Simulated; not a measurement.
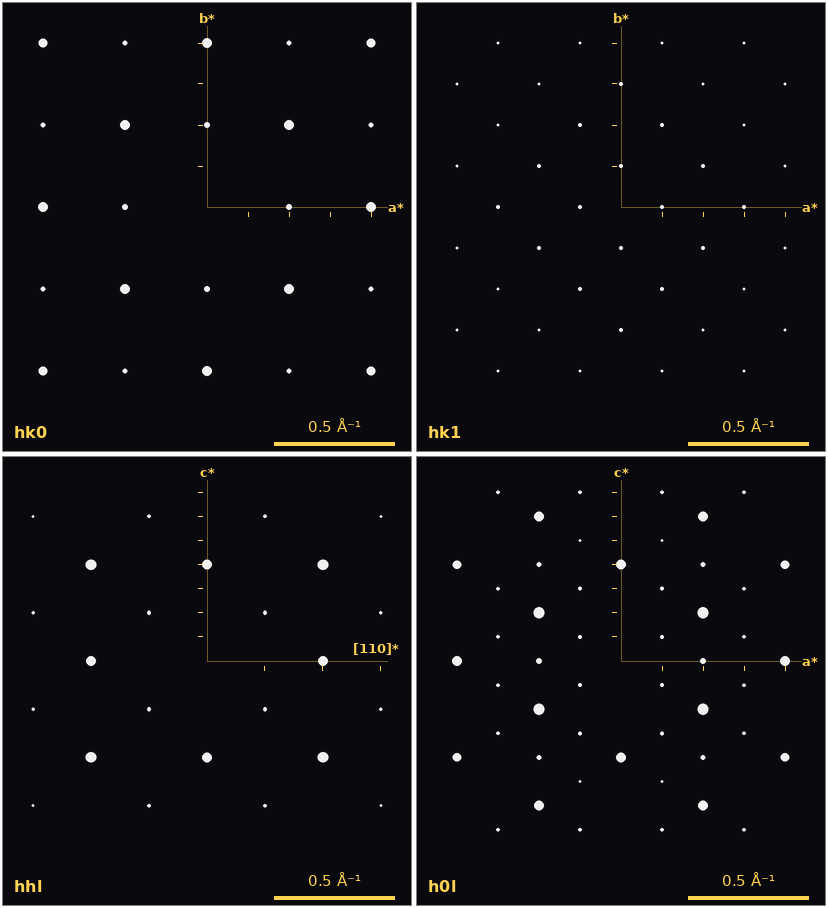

Simulated precession-type sections (X-rays; kinematic intensities, B = 0.5 Å²). The ticks mark integer indices of the conventional cell.

**Read the reciprocal cell and give the direct cell.**

a* = 0.171, b* = 0.171, c* = 0.101 Å⁻¹; the cell is tetragonal with a = 5.84 Å, c = 9.93 Å.

**List the systematic absences.**

Reflections are present only under these conditions. hkl: h + k + l = 2n; hk0: h = 2n, k = 2n; h0l: h + l = 2n; hhl: 2h + l = 4n; h00: h = 2n; 00l: l = 4n. The lattice is body-centred (I). Further gaps, such as 4 0 2, 4 0 6, come from atoms on special positions, not from the group's general conditions. A few very weak reflections are below the display threshold.

**Which space groups fit?**

The intensities have Laue symmetry 4/mmm (the hk0 layer shows 4mm, hk1 shows 4mm). With these conditions only I4_1/amd (No. 141) fits. The compound is Cu4O3. Structure: the input geometry of an electronic-structure calculation (not necessarily at equilibrium).

Timing: the run behind this (14 atoms in its input) took 15 s of wall time on 4 threads of Intel Xeon Platinum 8559C (Emerald Rapids), with a peak memory of 1.4 GiB. The host was shared with other jobs. The program was a development build.
